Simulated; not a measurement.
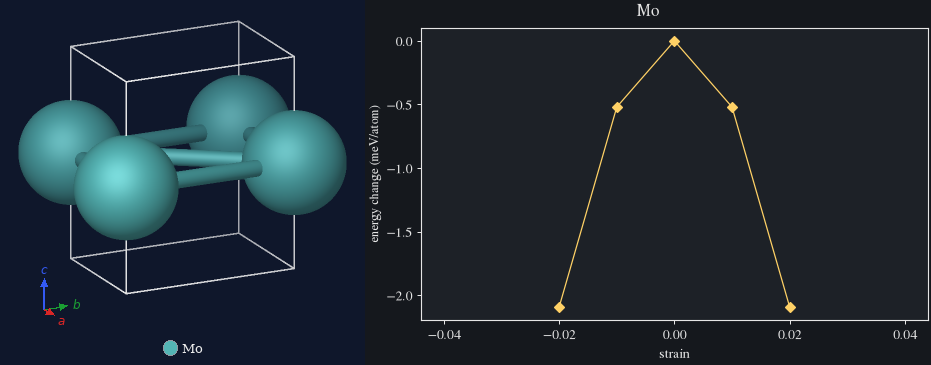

Plotted: energy change against strain for Mo, space group P6/mmm (No. 191). The cell is drawn beside the plot.

Starting cell:
```yaml
crystal:
  lattice:
    - [2.74882, 0.00000, 0.00000]
    - [-1.37441, 2.38055, 0.00000]
    - [0.00000, 0.00000, 2.53390]
  atoms:
    - { symbol: Mo, position: [0.00000, 0.00000, 0.50000] }
```

Computed with an electronic-structure code: homogeneous strain of a crystal along one Voigt pattern with engineering shear, fractional coordinates fixed, by plane-wave density functional theory with PAW datasets, free energies less that of the undisturbed cell; scalar-relativistic. Level: r2SCAN, no spin polarisation.

| setting | value |
| --- | --- |
| wave cutoff | 500 eV |
| k mesh | 24×24×24 |
| occupations | Gaussian |
| smearing width | 0.15 eV |
| k shift | (0, 0, 0) (mesh steps) |
| start | relaxed |
| strain pattern | (0, 0, 0, 0, 1, 0) (xx yy zz yz xz xy with engineering shear) |

The points at strain −0.03, −0.01, 0.02 and 0.04 follow from computed ones by symmetry.

The points at strain −0.040, −0.030, 0.030, 0.035 and 0.040 are left out of the plot. What values does the calculation give there?

```json
{"strain": "-0.040", "energy change (meV/atom)": "-8.36"}
{"strain": "-0.030", "energy change (meV/atom)": "-4.70"}
{"strain": "0.030", "energy change (meV/atom)": "-4.70"}
{"strain": "0.035", "energy change (meV/atom)": "-6.40"}
{"strain": "0.040", "energy change (meV/atom)": "-8.36"}
```

Run times: 6 of the runs behind this (r2SCAN single point) took 11 to 49 s of wall time each (median 37 s), on one thread of Intel Xeon 6975P-C (Granite Rapids). Launch command: `dft run input.yaml --threads 1 --pin off --max-ram 2560MiB --backend cpu --events-out ev --progress --plain --runs-dir out`. The hosts were shared with other jobs. The program was a development build.
